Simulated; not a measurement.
## Run report: GaSe, band-structure calculation (part 1 of 2)

- system: GaSe (R3m, 4 atoms in the cell)
- method: DFT, PBE with spin-orbit coupling, plane waves, PAW

The structure derives from a Materials Project entry. The geometry comes from this level: r2scan-rvv10. Figures and captions count atoms from 1; the log counts them from 0 in places.

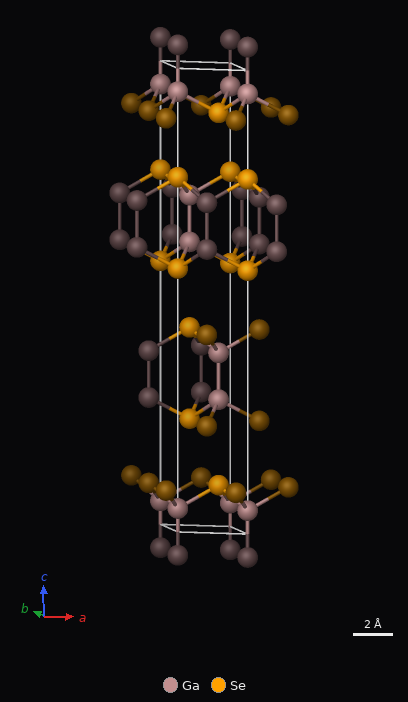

The structure (ball-and-stick view of the cell 3 times as large as that of the calculation, set on its symmetry axes, seen slightly off an axis; neighbours outside the cell are drawn fainter).

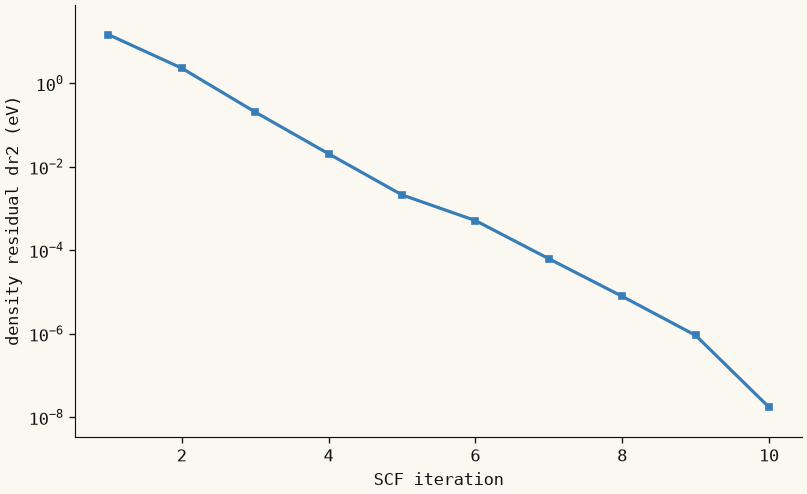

Convergence of the self-consistent field: density residual dr2 against the SCF iteration. The residual falls at every step.

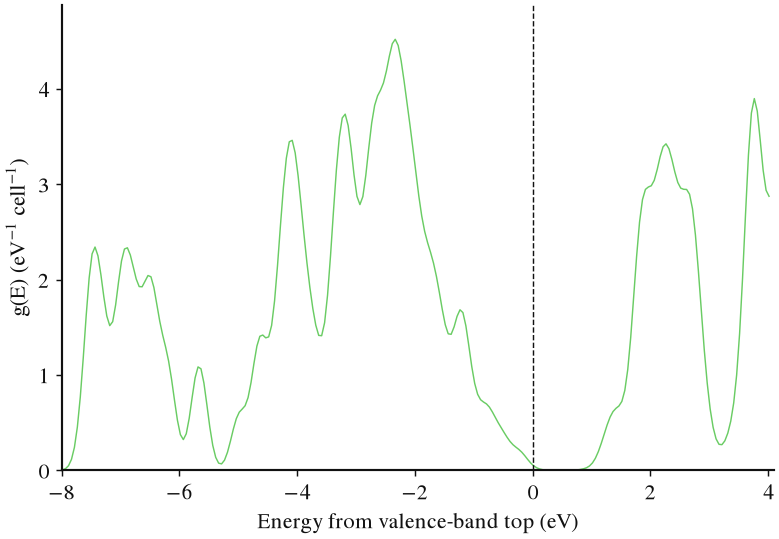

Density of states (the curve is built from the levels of the k mesh with Gaussians 0.3 eV wide, which also blur the band edges), with energies from the valence-band top. There is a gap of 0.93 eV on the k-point mesh. Small ripples come from the finite k-point mesh.

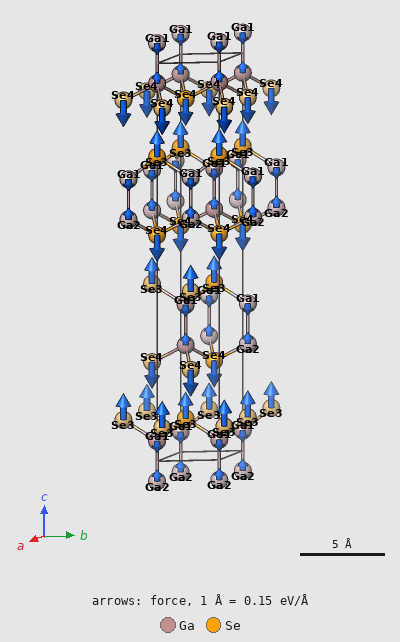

Forces on the atoms as blue arrows (ball-and-stick view of the cell 3 times as large as that of the calculation, set on its symmetry axes, seen slightly off an axis; neighbours outside the cell are drawn fainter; atoms are numbered from 1 in the order of the input). The largest act on Se3, Se4 (0.25 eV/Å); Ga1, Ga2 (0.11 eV/Å). The geometry is not a stationary point of this energy.

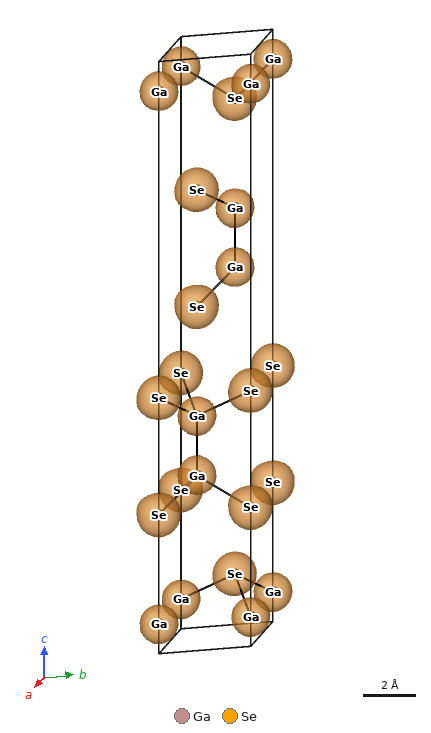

Isosurface of the valence pseudo-density at 0.8 e/Å³ (orange), seen slightly off an axis. Sticks mark near contacts. The outline is the cell set on symmetry axes. At this value the density breaks into separate islands; it holds about 75 % of the electrons treated as valence (semicore included). It is pinched off along the Ga–Ga (2.43 Å) and Ga–Se (2.46 Å) contacts. On the grid the lowest density along these lines, outside the cores, is 0.45 e/Å³ (Ga–Ga, 2.43 Å) and 0.46 e/Å³ (Ga–Se, 2.46 Å). In a PAW calculation such maps are meaningful between the atoms, not at the nuclei.

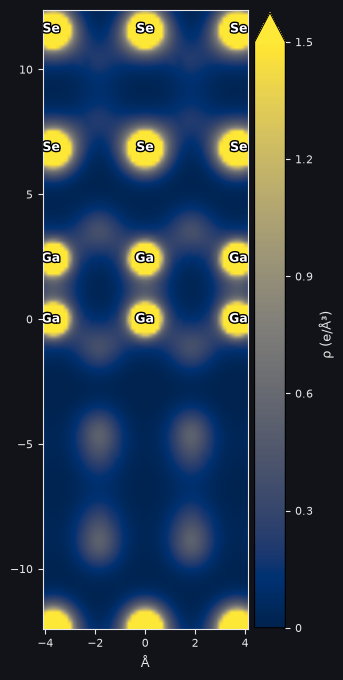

Valence electron density on the (100) plane of the conventional cell. Atoms in the plane: Ga and Se. Ga–Ga (2.43 Å): ρ at the midpoint is about 0.45 e/Å³. Away from the nuclei the density in this plane falls to 0.007 e/Å³ at its lowest.

The input that produced these results follows, with the program's output.

**Input file**
```yaml
crystal:
  lattice:
    - [1.8779585791, 1.0842398912, 8.0298776793]
    - [-1.8779585791, 1.0842398912, 8.0298776793]
    - [0.0, -2.1684797823, 8.0298776793]
  atoms:
    - { symbol: Ga, position: [0.9493487665, 0.9493487665, 0.9493487665] }
    - { symbol: Ga, position: [0.0502954173, 0.0502954173, 0.0502954173] }
    - { symbol: Se, position: [0.2346833857, 0.2346833857, 0.2346833857] }
    - { symbol: Se, position: [0.4316724304, 0.4316724304, 0.4316724304] }
kpoints:
  mp_grid: { grid: [8, 8, 8] }
  band_path:
    path:
      - [0.0, 0.0, 0.0]
      - [-0.5, -0.5, -0.5]
      - [-0.5, -0.1788212939, -0.8211787061]
      - [-0.1788212939, 0.1788212939, -0.5]
      - [0.0, 0.0, -0.5]
      - [0.0, 0.339410647, -0.339410647]
      - [-0.339410647, 0.0, -0.660589353]
      - [-0.5, 0.0, -0.5]
    npoints: 1
hamiltonian:
  xc: pbe
scf:
  occupations: { method: fermi_dirac, width: 0.02 }
  n_extra_bands: 10
magnetization:
  noncollinear: true
  spin_orbit: true
output:
  forces: true
  stress: true
  eigenvalues: true
  write_density: true
  write_potential: true
  elf: true
  volumetric_format: npy
```

Launch command:
```bash
dft run input.yaml --threads 4 --pin off --max-ram 7372MiB --backend cpu --events-out ev --progress --plain --runs-dir out
```

**What the program printed**
```
basis.fft_grid_basis auto: the FFT boxes are laid along the combinations [[1, -1, 0], [0, 1, 0], [0, -1, 1]] of the cell's own vectors, 3.756, 8.318 and 3.756 Å long. The dense box has 27×60×27 points. Along the cell's own vectors, as sized, it would have 60×60×60, 4.94 times as many. Of the 6 symmetry operations that the crystal satisfies within crystal.symmetry.tolerance (time reversal apart; of a slab, those that keep its plane) the dense box along the cell's own vectors carries 6, and the one as laid loses 4 of those. basis.fft_grid_basis: typed keeps the cell's own vectors: state it where this run's energies or levels are differenced outside the engine with another run's, or held beside a run that keeps those vectors. Those combinations have planes normal to reciprocal vector 3, as the cell's own vectors have. Each planar average written beside output.write_density, output.write_potential has a row for each plane of the box: 27. The volumetric files lie along those combinations, not along the cell's own vectors: a cube or XSF file states them, and fields.json those of NumPy files.
scf.n_extra_bands = 10 over 58 filled bands (N_el = 58.0): the run solves 68 bands
Engine: dft, aarch64-unknown-linux-gnu
Pseudopotentials: kind: paw_fr
Pseudopotential: Ga, paw_fr, valence charge 13, recommended cutoff 420 eV (normal), Ga.paw#standard-fr
Pseudopotential: Se, paw_fr, valence charge 16, recommended cutoff 420 eV (normal), Se.paw#standard-fr
Functional definition: PBE
  parameter kappa = 0.804
  parameter beta = 0.06672455060314922
  exchange = pbe_x(kappa = kappa, mu = beta*pi^2/3)
  correlation = pbe_c(beta = beta)
non-collinear run that drives no moment, with spin-orbit: no starting moment large enough to seed its density (crystal.atoms[].spin), no starting occupations that ask for one, no magnetisation constraint and no magnetic field, so the semilocal B_xc is pinned to zero
Crystal: 4 atoms, lattice volume = 98.101 Å³
Basis set: ecut = 420 eV, 1929 PW (Γ), FFT grids on a1−a2, a2, −a2+a3, exchange–correlation on 54×120×54 points (8 copies of the dense FFT grid, shifted against one another)
Bands: 68, of which v1, the nominal top of the filled ones, is band 58 counted from 1 (57 counted from 0)
Symmetry: 6 space group operations + 6 with time reversal
Magnetic group: BNS 160.66 (UNI 1296), of the structure as read, at distance tolerance 4.6e-5 Å
k-points: 65 of 512 (time reversal used)
Projection manifold: j_resolved (fully-relativistic pseudo-atomic orbitals)
Non-local potential: Ga, projectors of the file, l = 0: 2, l = 1: 4, l = 2: 6, l = 3: 2
Non-local potential: Se, projectors of the file, l = 0: 2, l = 1: 4, l = 2: 6, l = 3: 2
PAW form: soft (Blöchl's): semilocal exchange-correlation on the pseudo side does not see the compensation charge
PAW one-centre angular grid: Ga, 590 points (default); XC on 64 Gauss nodes
PAW one-centre angular grid: Se, 590 points (default); XC on 96 Gauss nodes
Initial density: superposition of atomic densities (chi_scale 0.1, normalization cell, long waves kept (reshape's long-wave potential 0.71 eV rms))
Initial wavefunctions: pseudopotential atomic-orbital guess
Functional: x = pbe(κ = 0.804, μ = 0.2195149727645171), c = pbe(β = 0.06672455060314922)
```

Time and hardware: the run behind this (4 atoms in its input) took 47 s of wall time on 4 threads of Arm Neoverse V2, with a peak memory of 1.3 GiB. The host was shared, so the time is rough. The program was a development build.
